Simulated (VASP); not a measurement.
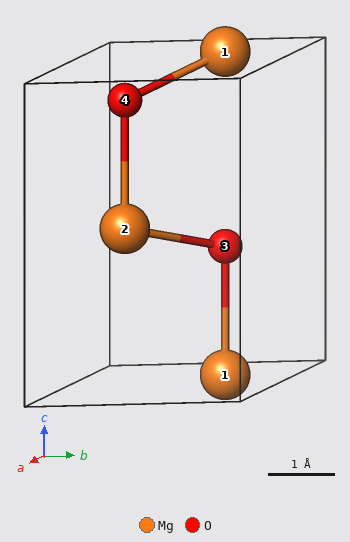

The input geometry (ball-and-stick view of the cell of the calculation, seen slightly off an axis; atoms are numbered from 1 in the order of the input).

# Electronic-structure run, with input and output: MgO (part 1 of 2)

System: MgO (P6₃mc, 4 atoms in the cell).
Method: Kohn-Sham DFT of a periodic cell, r2SCAN, VASP PAW PBE potentials, recommended, no spin polarisation (VASP 6.6.1).

The structure derives from a Materials Project entry.

### INCAR
```
PREC     = Accurate       # precision mode
ENCUT    = 520            # plane-wave cutoff, eV
EDIFF    = 1E-7           # SCF threshold, eV
ISMEAR   = 0              # smearing method
SIGMA    = 0.03           # smearing width, eV
LREAL    = F              # projectors in reciprocal space
LASPH    = T              # aspherical terms in the spheres
NELM     = 80             # most SCF steps
ALGO     = Normal         # electronic algorithm
ISIF     = 2              # what is computed and relaxed
LWAVE    = F              # write WAVECAR
LCHARG   = F              # write CHGCAR
METAGGA  = R2SCAN         # meta-GGA
LMIXTAU  = T            
NBANDS   = 16             # bands
```

### KPOINTS
```
Automatic mesh
0
Gamma
  9 9 6
```

### KPOINTS_OPT
```
explicit points
186
Reciprocal
 0.0000000000  0.0000000000  0.0000000000 1
 0.0263157895  0.0000000000  0.0000000000 1
 0.0526315789  0.0000000000  0.0000000000 1
 0.0789473684  0.0000000000  0.0000000000 1
 0.1052631579  0.0000000000  0.0000000000 1
 0.1315789474  0.0000000000  0.0000000000 1
 0.1578947368  0.0000000000  0.0000000000 1
 0.1842105263  0.0000000000  0.0000000000 1
 0.2105263158  0.0000000000  0.0000000000 1
 0.2368421053  0.0000000000  0.0000000000 1
 0.2631578947  0.0000000000  0.0000000000 1
 0.2894736842  0.0000000000  0.0000000000 1
 0.3157894737  0.0000000000  0.0000000000 1
 0.3421052632  0.0000000000  0.0000000000 1
 0.3684210526  0.0000000000  0.0000000000 1
 0.3947368421  0.0000000000  0.0000000000 1
 0.4210526316  0.0000000000  0.0000000000 1
 0.4473684211  0.0000000000  0.0000000000 1
 0.4736842105  0.0000000000  0.0000000000 1
 0.5000000000  0.0000000000  0.0000000000 1
 0.5000000000  0.0000000000  0.0000000000 1
 0.4912280702  0.0175438596  0.0000000000 1
 0.4824561403  0.0350877193  0.0000000000 1
 0.4736842105  0.0526315789  0.0000000000 1
 0.4649122807  0.0701754386  0.0000000000 1
 0.4561403509  0.0877192982  0.0000000000 1
 0.4473684210  0.1052631579  0.0000000000 1
 0.4385964912  0.1228070175  0.0000000000 1
 0.4298245614  0.1403508772  0.0000000000 1
 0.4210526316  0.1578947368  0.0000000000 1
 0.4122807017  0.1754385965  0.0000000000 1
 0.4035087719  0.1929824561  0.0000000000 1
 0.3947368421  0.2105263158  0.0000000000 1
 0.3859649123  0.2280701754  0.0000000000 1
 0.3771929824  0.2456140351  0.0000000000 1
 0.3684210526  0.2631578947  0.0000000000 1
 0.3596491228  0.2807017544  0.0000000000 1
 0.3508771930  0.2982456140  0.0000000000 1
 0.3421052631  0.3157894737  0.0000000000 1
 0.3333333333  0.3333333333  0.0000000000 1
 0.3333333333  0.3333333333  0.0000000000 1
 0.3157894737  0.3157894737  0.0000000000 1
 0.2982456140  0.2982456140  0.0000000000 1
 0.2807017544  0.2807017544  0.0000000000 1
 0.2631578947  0.2631578947  0.0000000000 1
 0.2456140351  0.2456140351  0.0000000000 1
 0.2280701754  0.2280701754  0.0000000000 1
 0.2105263158  0.2105263158  0.0000000000 1
 0.1929824561  0.1929824561  0.0000000000 1
 0.1754385965  0.1754385965  0.0000000000 1
 0.1578947368  0.1578947368  0.0000000000 1
 0.1403508772  0.1403508772  0.0000000000 1
 0.1228070175  0.1228070175  0.0000000000 1
 0.1052631579  0.1052631579  0.0000000000 1
 0.0877192982  0.0877192982  0.0000000000 1
 0.0701754386  0.0701754386  0.0000000000 1
 0.0526315789  0.0526315789  0.0000000000 1
 0.0350877193  0.0350877193  0.0000000000 1
 0.0175438596  0.0175438596  0.0000000000 1
 0.0000000000  0.0000000000  0.0000000000 1
 0.0000000000  0.0000000000  0.0000000000 1
 0.0000000000  0.0000000000  0.0263157895 1
 0.0000000000  0.0000000000  0.0526315789 1
 0.0000000000  0.0000000000  0.0789473684 1
 0.0000000000  0.0000000000  0.1052631579 1
 0.0000000000  0.0000000000  0.1315789474 1
 0.0000000000  0.0000000000  0.1578947368 1
 0.0000000000  0.0000000000  0.1842105263 1
 0.0000000000  0.0000000000  0.2105263158 1
 0.0000000000  0.0000000000  0.2368421053 1
 0.0000000000  0.0000000000  0.2631578947 1
 0.0000000000  0.0000000000  0.2894736842 1
 0.0000000000  0.0000000000  0.3157894737 1
 0.0000000000  0.0000000000  0.3421052632 1
 0.0000000000  0.0000000000  0.3684210526 1
 0.0000000000  0.0000000000  0.3947368421 1
 0.0000000000  0.0000000000  0.4210526316 1
 0.0000000000  0.0000000000  0.4473684211 1
 0.0000000000  0.0000000000  0.4736842105 1
 0.0000000000  0.0000000000  0.5000000000 1
 0.0000000000  0.0000000000  0.5000000000 1
 0.0263157895  0.0000000000  0.5000000000 1
 0.0526315789  0.0000000000  0.5000000000 1
 0.0789473684  0.0000000000  0.5000000000 1
 0.1052631579  0.0000000000  0.5000000000 1
 0.1315789474  0.0000000000  0.5000000000 1
 0.1578947368  0.0000000000  0.5000000000 1
 0.1842105263  0.0000000000  0.5000000000 1
 0.2105263158  0.0000000000  0.5000000000 1
 0.2368421053  0.0000000000  0.5000000000 1
 0.2631578947  0.0000000000  0.5000000000 1
 0.2894736842  0.0000000000  0.5000000000 1
 0.3157894737  0.0000000000  0.5000000000 1
 0.3421052632  0.0000000000  0.5000000000 1
 0.3684210526  0.0000000000  0.5000000000 1
 0.3947368421  0.0000000000  0.5000000000 1
 0.4210526316  0.0000000000  0.5000000000 1
 0.4473684211  0.0000000000  0.5000000000 1
 0.4736842105  0.0000000000  0.5000000000 1
 0.5000000000  0.0000000000  0.5000000000 1
 0.5000000000  0.0000000000  0.5000000000 1
 0.4912280702  0.0175438596  0.5000000000 1
 0.4824561403  0.0350877193  0.5000000000 1
 0.4736842105  0.0526315789  0.5000000000 1
 0.4649122807  0.0701754386  0.5000000000 1
 0.4561403509  0.0877192982  0.5000000000 1
 0.4473684210  0.1052631579  0.5000000000 1
 0.4385964912  0.1228070175  0.5000000000 1
 0.4298245614  0.1403508772  0.5000000000 1
 0.4210526316  0.1578947368  0.5000000000 1
 0.4122807017  0.1754385965  0.5000000000 1
 0.4035087719  0.1929824561  0.5000000000 1
 0.3947368421  0.2105263158  0.5000000000 1
 0.3859649123  0.2280701754  0.5000000000 1
 0.3771929824  0.2456140351  0.5000000000 1
 0.3684210526  0.2631578947  0.5000000000 1
 0.3596491228  0.2807017544  0.5000000000 1
 0.3508771930  0.2982456140  0.5000000000 1
 0.3421052631  0.3157894737  0.5000000000 1
 0.3333333333  0.3333333333  0.5000000000 1
 0.3333333333  0.3333333333  0.5000000000 1
 0.3157894737  0.3157894737  0.5000000000 1
 0.2982456140  0.2982456140  0.5000000000 1
 0.2807017544  0.2807017544  0.5000000000 1
 0.2631578947  0.2631578947  0.5000000000 1
 0.2456140351  0.2456140351  0.5000000000 1
 0.2280701754  0.2280701754  0.5000000000 1
 0.2105263158  0.2105263158  0.5000000000 1
 0.1929824561  0.1929824561  0.5000000000 1
 0.1754385965  0.1754385965  0.5000000000 1
 0.1578947368  0.1578947368  0.5000000000 1
 0.1403508772  0.1403508772  0.5000000000 1
 0.1228070175  0.1228070175  0.5000000000 1
 0.1052631579  0.1052631579  0.5000000000 1
 0.0877192982  0.0877192982  0.5000000000 1
 0.0701754386  0.0701754386  0.5000000000 1
 0.0526315789  0.0526315789  0.5000000000 1
 0.0350877193  0.0350877193  0.5000000000 1
 0.0175438596  0.0175438596  0.5000000000 1
 0.0000000000  0.0000000000  0.5000000000 1
 0.5000000000  0.0000000000  0.5000000000 1
 0.5000000000  0.0000000000  0.4736842105 1
 0.5000000000  0.0000000000  0.4473684211 1
 0.5000000000  0.0000000000  0.4210526316 1
 0.5000000000  0.0000000000  0.3947368421 1
 0.5000000000  0.0000000000  0.3684210526 1
 0.5000000000  0.0000000000  0.3421052632 1
 0.5000000000  0.0000000000  0.3157894737 1
 0.5000000000  0.0000000000  0.2894736842 1
 0.5000000000  0.0000000000  0.2631578947 1
 0.5000000000  0.0000000000  0.2368421053 1
 0.5000000000  0.0000000000  0.2105263158 1
 0.5000000000  0.0000000000  0.1842105263 1
 0.5000000000  0.0000000000  0.1578947368 1
 0.5000000000  0.0000000000  0.1315789474 1
 0.5000000000  0.0000000000  0.1052631579 1
 0.5000000000  0.0000000000  0.0789473684 1
 0.5000000000  0.0000000000  0.0526315789 1
 0.5000000000  0.0000000000  0.0263157895 1
 0.5000000000  0.0000000000  0.0000000000 1
 0.3333333333  0.3333333333  0.0000000000 1
 0.3333333333  0.3333333333  0.0263157895 1
 0.3333333333  0.3333333333  0.0526315789 1
 0.3333333333  0.3333333333  0.0789473684 1
 0.3333333333  0.3333333333  0.1052631579 1
 0.3333333333  0.3333333333  0.1315789474 1
 0.3333333333  0.3333333333  0.1578947368 1
 0.3333333333  0.3333333333  0.1842105263 1
 0.3333333333  0.3333333333  0.2105263158 1
 0.3333333333  0.3333333333  0.2368421053 1
 0.3333333333  0.3333333333  0.2631578947 1
 0.3333333333  0.3333333333  0.2894736842 1
 0.3333333333  0.3333333333  0.3157894737 1
 0.3333333333  0.3333333333  0.3421052632 1
 0.3333333333  0.3333333333  0.3684210526 1
 0.3333333333  0.3333333333  0.3947368421 1
 0.3333333333  0.3333333333  0.4210526316 1
 0.3333333333  0.3333333333  0.4473684211 1
 0.3333333333  0.3333333333  0.4736842105 1
 0.3333333333  0.3333333333  0.5000000000 1
 0.0000000000  0.0000000000  0.0000000000 1
 0.0000000000  0.0000000000  0.5000000000 1
 0.3333333333  0.3333333333  0.5000000000 1
 0.3333333333  0.3333333333  0.0000000000 1
 0.5000000000  0.0000000000  0.5000000000 1
 0.5000000000  0.0000000000  0.0000000000 1
```

### POSCAR
```
MgO                                     
1.0
    3.2993492522     -0.0000000000     -0.0000000000
   -1.6496746212      2.8573202648      0.0000000000
    0.0000000000      0.0000000000      5.0122560816
  Mg              O             
     2     2
Direct
     0.3333333300000021    0.6666666699999979    0.0035949979587868
     0.6666666699999979    0.3333333300000021    0.5035949979587867
     0.3333333300000021    0.6666666699999979    0.4010050020412154
     0.6666666699999979    0.3333333300000021    0.9010050020412154
```

Hardware: 1 thread of Intel Xeon @ 2.90GHz (Ice Lake), 64 GiB of memory available, shared host.

Command:
```bash
cat potpaw_PBE.64/Mg/POTCAR potpaw_PBE.64/O/POTCAR > POTCAR
mpirun -np 1 vasp_std > vasp.out
```

### OSZICAR
```
N       E                     dE             d eps       ncg     rms          rms(c)
DAV:   1     0.553479360762E+02    0.55348E+02   -0.77038E+03  1536   0.909E+02
DAV:   2    -0.360755830163E+02   -0.91424E+02   -0.84174E+02  2096   0.208E+02
DAV:   3    -0.405885229309E+02   -0.45129E+01   -0.45029E+01  1816   0.473E+01
DAV:   4    -0.406080659452E+02   -0.19543E-01   -0.19543E-01  1832   0.369E+00
DAV:   5    -0.406081683545E+02   -0.10241E-03   -0.10241E-03  1832   0.257E-01    0.110E+01
DAV:   6    -0.326828406677E+02    0.79253E+01   -0.79389E+00  1552   0.203E+01    0.300E+00
DAV:   7    -0.311431772739E+02    0.15397E+01   -0.41139E-01  1608   0.608E+00    0.215E+00
DAV:   8    -0.341938277842E+02   -0.30507E+01   -0.73644E-01  1544   0.748E+00    0.176E+00
DAV:   9    -0.318777912154E+02    0.23160E+01   -0.33773E-01  1536   0.566E+00    0.505E-01
DAV:  10    -0.317122047594E+02    0.16559E+00   -0.27635E-02  1568   0.157E+00    0.304E-01
DAV:  11    -0.318380966377E+02   -0.12589E+00   -0.96292E-02  1536   0.233E+00    0.769E-01
DAV:  12    -0.318528513070E+02   -0.14755E-01   -0.20053E-02  1568   0.138E+00    0.248E-01
DAV:  13    -0.318539446326E+02   -0.10933E-02   -0.36619E-03  1536   0.511E-01    0.101E-01
DAV:  14    -0.318539883808E+02   -0.43748E-04   -0.70176E-05  1728   0.882E-02    0.859E-02
DAV:  15    -0.318534596578E+02    0.52872E-03   -0.56360E-04  1536   0.222E-01    0.216E-02
DAV:  16    -0.318544152442E+02   -0.95559E-03   -0.37506E-04  1536   0.214E-01    0.550E-03
DAV:  17    -0.318544137710E+02    0.14732E-05   -0.88837E-06  1552   0.306E-02    0.244E-03
DAV:  18    -0.318544371048E+02   -0.23334E-04   -0.29988E-06  1552   0.193E-02    0.340E-03
DAV:  19    -0.318544366818E+02    0.42293E-06   -0.13035E-06  1536   0.127E-02    0.318E-03
DAV:  20    -0.318544393451E+02   -0.26632E-05   -0.36765E-07  1552   0.653E-03    0.187E-03
DAV:  21    -0.318544378906E+02    0.14545E-05   -0.16506E-07  1328   0.389E-03    0.607E-04
DAV:  22    -0.318544379093E+02   -0.18675E-07   -0.24141E-08   784   0.132E-03
   1 F= -.31854438E+02 E0= -.31854438E+02  d E =-.310842E-13
       N       E                     dE             ncg
DAV:   1     0.356674299528E+03   -0.23099E+05     1536
DAV:   2    -0.332547941553E+04   -0.36822E+04     2136
DAV:   3    -0.349635635388E+04   -0.17088E+03     1744
DAV:   4    -0.349707299573E+04   -0.71664E+00     1928
DAV:   5    -0.349707710669E+04   -0.41110E-02     1760
DAV:   6    -0.349707713992E+04   -0.33228E-04     1968
DAV:   7    -0.349707714022E+04   -0.29230E-06     1432
DAV:   8    -0.349707714024E+04   -0.23213E-07     1336
       N       E                     dE             ncg
DAV:   1     0.942540031773E+03   -0.85170E+04     1536
DAV:   2    -0.313769417080E+04   -0.40802E+04     2032
DAV:   3    -0.332622898951E+04   -0.18853E+03     1872
DAV:   4    -0.332708284753E+04   -0.85386E+00     1752
DAV:   5    -0.332708742800E+04   -0.45805E-02     1840
DAV:   6    -0.332708746489E+04   -0.36889E-04     1840
DAV:   7    -0.332708746523E+04   -0.34668E-06     1600
DAV:   8    -0.332708746525E+04   -0.19224E-07     1184
       N       E                     dE             ncg
DAV:   1     0.470120792813E+03   -0.25855E+05     1536
DAV:   2    -0.332964725858E+04   -0.37998E+04     2152
DAV:   3    -0.350662227709E+04   -0.17698E+03     1752
DAV:   4    -0.350739650787E+04   -0.77423E+00     1792
DAV:   5    -0.350740086556E+04   -0.43577E-02     1688
DAV:   6    -0.350740090080E+04   -0.35239E-04     1808
DAV:   7    -0.350740090111E+04   -0.31440E-06     1360
DAV:   8    -0.350740090114E+04   -0.27549E-07     1136
       N       E                     dE             ncg
DAV:   1     0.315283180085E+04   -0.25545E+05     1344
DAV:   2     0.143875958699E+02   -0.31384E+04     1872
DAV:   3    -0.130956435921E+03   -0.14534E+03     1480
DAV:   4    -0.131582496174E+03   -0.62606E+00     1688
DAV:   5    -0.131586102012E+03   -0.36058E-02     1512
DAV:   6    -0.131586130933E+03   -0.28921E-04     1696
DAV:   7    -0.131586131186E+03   -0.25284E-06     1264
DAV:   8    -0.131586131207E+03   -0.21287E-07     1168
```

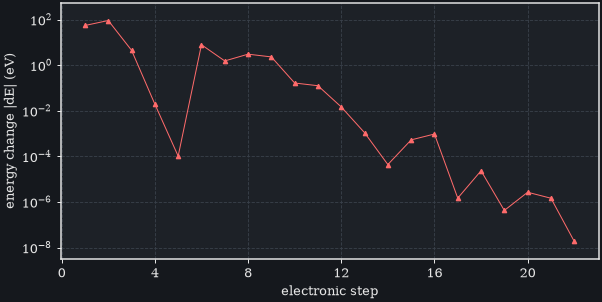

Convergence of the self-consistent field: energy change |dE| against the electronic step. It takes 22 electronic steps. The density is held fixed in the first few steps, and dE rises again when its update begins.

### Parts of OUTCAR
```
PREC = Accurate
   ENCUT = 520
   EDIFF = 1E-7
   ISMEAR = 0
   LREAL = F
   LASPH = T
   NELM = 80
   ISIF = 2
   METAGGA = R2SCAN

 ion  position               nearest neighbor table
   1  0.333  0.667  0.004-   4 1.97   4 1.97   4 1.97   3 1.99   2 3.15   2 3.15   2 3.15   2 3.15
                             2 3.15   2 3.15
   2  0.667  0.333  0.504-   3 1.97   3 1.97   3 1.97   4 1.99   1 3.15   1 3.15   1 3.15   1 3.15
                             1 3.15   1 3.15
   3  0.333  0.667  0.401-   2 1.97   2 1.97   2 1.97   1 1.99
   4  0.667  0.333  0.901-   1 1.97   1 1.97   1 1.97   2 1.99

  LATTYP: Found a hexagonal cell.
 ALAT       =     3.2993492522
 C/A-ratio  =     1.5191650530

  Lattice vectors:

 A1 = (   3.2993492522,   0.0000000000,   0.0000000000)
 A2 = (  -1.6496746212,   2.8573202648,   0.0000000000)
 A3 = (   0.0000000000,   0.0000000000,   5.0122560816)

Analysis of symmetry for initial positions (statically):
=====================================================================
 Subroutine PRICEL returns:
 Original cell was already a primitive cell.

 Routine SETGRP: Setting up the symmetry group for a
 hexagonal supercell.

 Subroutine GETGRP returns: Found 12 space group operations
 (whereof  6 operations were pure point group operations)
 out of a pool of 24 trial point group operations.

The static configuration has the point symmetry C_3v.
 The point group associated with its full space group is C_6v.

Analysis of symmetry for dynamics (positions and initial velocities):
=====================================================================
 Subroutine PRICEL returns:
 Original cell was already a primitive cell.

 Routine SETGRP: Setting up the symmetry group for a
 hexagonal supercell.

 Subroutine GETGRP returns: Found 12 space group operations
 (whereof  6 operations were pure point group operations)
 out of a pool of 24 trial point group operations.

The dynamic configuration has the point symmetry C_3v.
 The point group associated with its full space group is C_6v.
```

Timing: the r2SCAN band structure behind this (4 atoms in its input) took 8 min on one MPI rank of Intel Xeon Platinum 8375C (Ice Lake). The machine was shared, so the time is rough.
